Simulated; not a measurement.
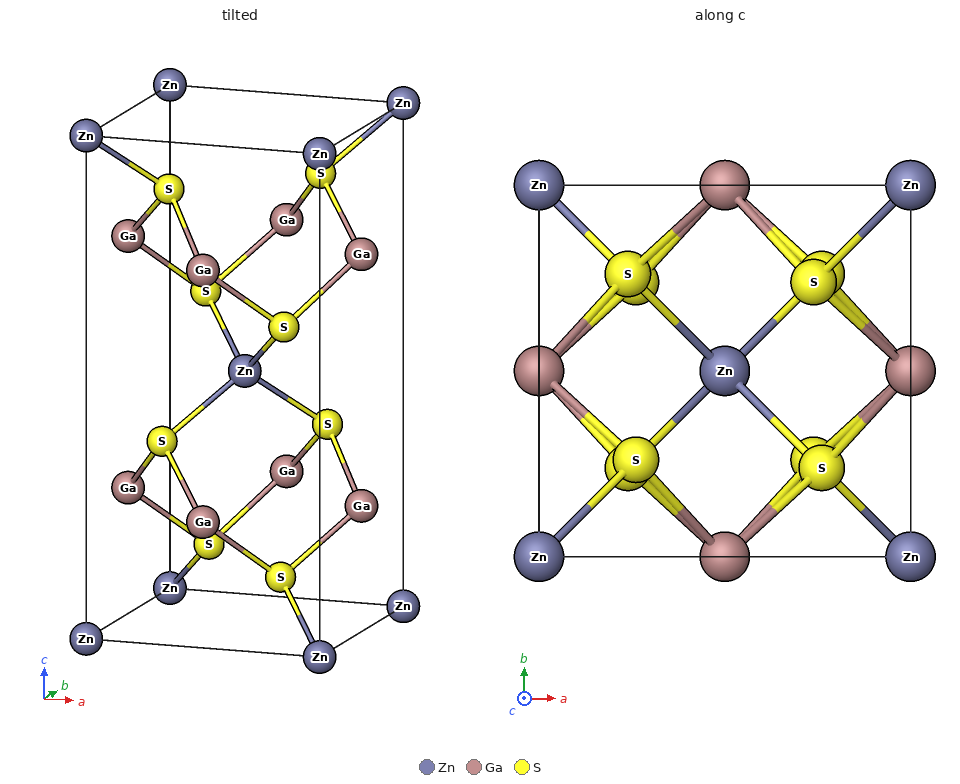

A ball-and-stick rendering, viewed slightly off an axis and along the c axis. Atoms at the boundary of the conventional unit cell (the box) are drawn once for each face, edge or corner they touch.

ZnGa$_{2}$S$_{4}$, space group I-42m (No. 121), a = 5.192 Å, b = 5.192 Å, c = 10.798 Å, α = 90.00°, β = 90.00°, γ = 90.00°. The structure was taken from a structure listed in the Materials Project. Earlier steps of the study, as a rule a relaxation of our own, may have changed the cell and positions, so they can lie some per cent off the listed ones. An electronic-structure calculation with the program was run on it.

This one geometry was computed with an electronic-structure code (DFT, plane waves, PAW) at five levels of theory: PBE with spin-orbit coupling, r2SCAN, PBE, HSE06 and PBE0. It was relaxed beforehand with r2SCAN.

Question: Which level gives the highest pressure at this volume, and what does that say about its equilibrium volume?

Answer: Highest: PBE with spin-orbit coupling (2.4 GPa) and PBE (2.4 GPa), which points to the largest equilibrium volume. Lowest, with the smallest volume: r2SCAN (0.0 GPa) and PBE0 (0.5 GPa). Levels within 0.5 GPa of each other can't be told apart.

Question: How does the band gap change with the level of theory?

Answer: PBE with spin-orbit coupling: a gap of 1.98 eV, direct; PBE: a gap of 2.01 eV, direct; r2SCAN: a gap of 2.49 eV, direct; HSE06: a gap of 3.13 eV, direct; PBE0: a gap of 3.80 eV, direct.

Question: Collect the results in a table.

Answer:
| level | cutoff (eV) | k-mesh of the run's cell | gap (eV) | pressure (GPa) |
| --- | --- | --- | --- | --- |
| PBE with spin-orbit coupling | 420 | 8×8×8 | 1.98 | 2.4 |
| r2SCAN | 500 | 8×8×8 | 2.49 | 0.0 |
| PBE | 420 | 8×8×8 | 2.01 | 2.4 |
| HSE06 | 420 | 4×4×4 | 3.13 | 0.7 |
| PBE0 | 420 | 4×4×4 | 3.80 | 0.5 |

Gaps are taken on the k-mesh or band path of each run.

Timing: 5 timed runs behind this (inputs of 7 atoms) needed 16 s to 2.4 min of wall time each (median 86 s), on 4 threads of Arm Neoverse V1. Among them: PBE band structure, 16 s; r2SCAN single point, 25 s; HSE06 single point, 2.3 min; PBE0 single point, 2.4 min. Launch command: `dft run input.yaml --threads 4 --pin off --max-ram 5529MiB --backend cpu --events-out ev --progress --plain --runs-dir out`. Each time covers all that its run computed. The hosts were shared with other jobs. The program was a development build.
